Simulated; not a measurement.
System AlN (space group P6_3mc, No. 186); source of the atomic positions: coordinates from a relaxation with DFT PBE, scalar-relativistic, plane waves, PAW.

```yaml
crystal:
  lattice:
    - [3.13021, 0.00000, 0.00000]
    - [-1.56510, 2.71084, 0.00000]
    - [0.00000, 0.00000, 5.01801]
  atoms:
    - { symbol: Al, position: [0.66667, 0.33333, 0.49923] }
    - { symbol: Al, position: [0.33333, 0.66667, 0.99923] }
    - { symbol: N, position: [0.66667, 0.33333, 0.88077] }
    - { symbol: N, position: [0.33333, 0.66667, 0.38077] }
```

Bonds are taken as Al–N below 2.2 Å; no other contact counts. Simplification: prune 0- and 1-connected atoms, fold 2-connected ones into links.

What net does this leave?

The result is a uninodal 4-connected, three-periodic net: Al and N are 4-connected nodes. It is the lon net, known from lonsdaleite, wurtzite and tridymite. It is a single net, without interpenetration.

| node | links | point symbol | coordination sequence |
| --- | --- | --- | --- |
| Al and N | 4 | 6⁶ | 4 12 25 44 67 96 130 170 214 264 |

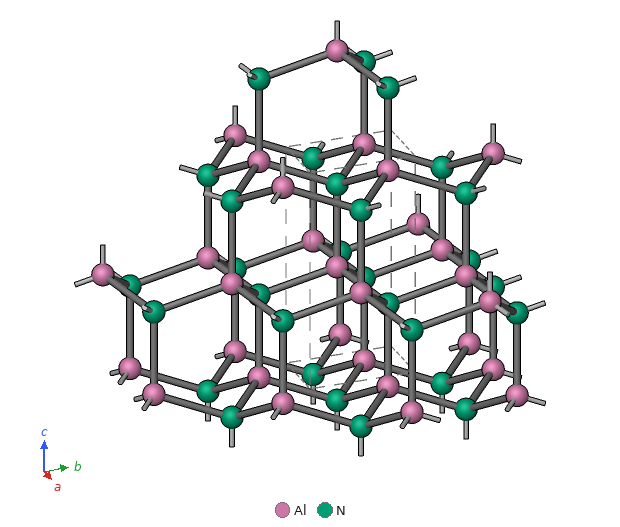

Nodes are coloured by element. Edges to nodes outside the piece are drawn as stubs.

A run of the PBE cell relaxation behind this (4 atoms in its input) took 4.9 s of wall time on 4 threads of Arm Neoverse V1, with a peak memory of 0.37 GiB. Launch command: `dft run input.yaml --threads 4 --pin off --max-ram 8192MiB --backend cpu --events-out ev --progress --plain --runs-dir out`. The host was shared with other jobs. The program was a development build.
